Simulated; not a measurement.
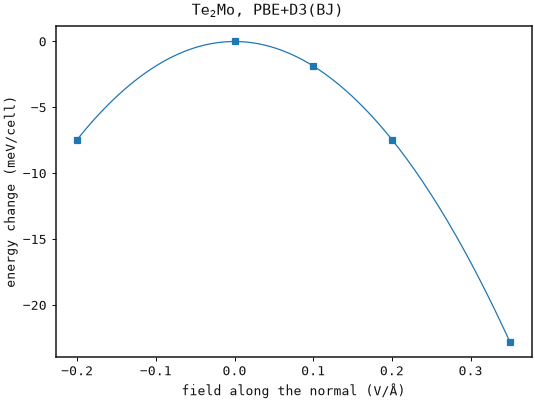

**Figure.** Energy change against field along the normal for Te₂Mo (a slab or sheet, periodic in two directions).

A parabola through the points at small field, E = −pF − αF²/2, gives a polarisability α of 0.37 e·Å²/V per cell and a dipole p of 0.000 e·Å, zero within the fit. Among the computed points the energy change is highest at 0.00 V/Å and falls on both sides, to −7.44 meV/cell at −0.20 V/Å and −22.80 meV/cell at 0.35 V/Å, as the field polarises the system.

Method: a free-standing sheet in an external electric field along +c, atoms held, the sheet is isolated along c, plane waves with PAW datasets, Γ-centred k mesh. Level: PBE with D3(BJ), no spin polarisation.

```tsv
setting	value
wave cutoff	420 eV
k mesh	12×12×1
occupations	Gaussian
smearing width	0.02 eV
cell kind	slab
boundary	isolated
```

Structure:
```
CELL_PARAMETERS angstrom
3.50389 0.00000 0.00000
-1.75195 3.03446 0.00000
0.00000 0.00000 33.27021
ATOMIC_POSITIONS crystal
Te 0.33333 0.66667 0.44539
Mo 0.66667 0.33333 0.50000
Te 0.33333 0.66667 0.55461
```

Caveats: xc potential rough in thin density.

Run times: 4 timed runs behind this (PBE+D3(BJ) single point; inputs of 3 atoms) took 17 s of wall time each, on 2 threads of Arm Neoverse V2. Launch command: `dft run input.yaml --threads 2 --pin off --max-ram 5120MiB --backend cpu --events-out ev --progress --plain --runs-dir out`. The hosts were shared, so the times are rough. The program was a development build.
